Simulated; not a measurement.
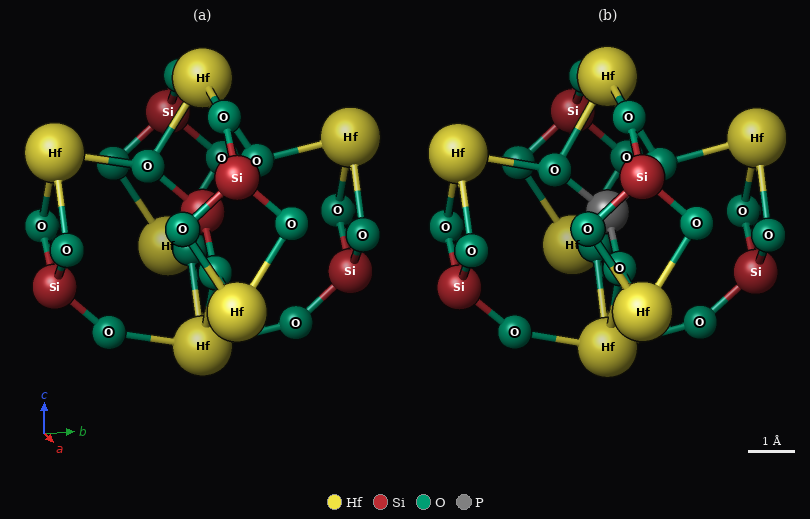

Left: perfect HfSiO4. Right: the same region with one point defect, after relaxing the atoms in a supercell of 48 sites. Style: ball-and-stick. Shown: the atoms within 3.8 Å of one point, slightly off an axis.

Method: DFT PBE, scalar-relativistic, plane waves, PAW. Set-up: plane-wave cutoff 420 eV; k-point mesh 2 × 2 × 2; occupations gaussian; smearing width 0.01 eV; mesh shifted by (0.5, 0.5, 0.5); collinear spin. The cell is small and the k-mesh coarse, so the numbers are rough. The axes drawn are those of the host's conventional cell.

What kind of defect was made?

A silicon atom is replaced by phosphorus.

The charge state of the cell is 0.

How does the lattice respond?

In the host the Si atom has 4 O at 1.64 Å; the P atom ends with 4 O at 1.55 Å. Of the host's atoms, an oxygen atom moves furthest from its site, by 0.09 Å. Relaxing the atoms from the host's sites lowers the energy by 0.76 eV. At a tolerance of 0.02 Å the relaxed supercell has space group I-42m.

Wall-clock times with 48 atoms in the input, where recorded: PBE single point, 13 s; PBE relaxation, 12 min. They ran on 4 threads of Intel Xeon Platinum 8259CL (Skylake/Cascade Lake). Each time covers all that its run computed. The machines were shared with other jobs. The program was a development build.
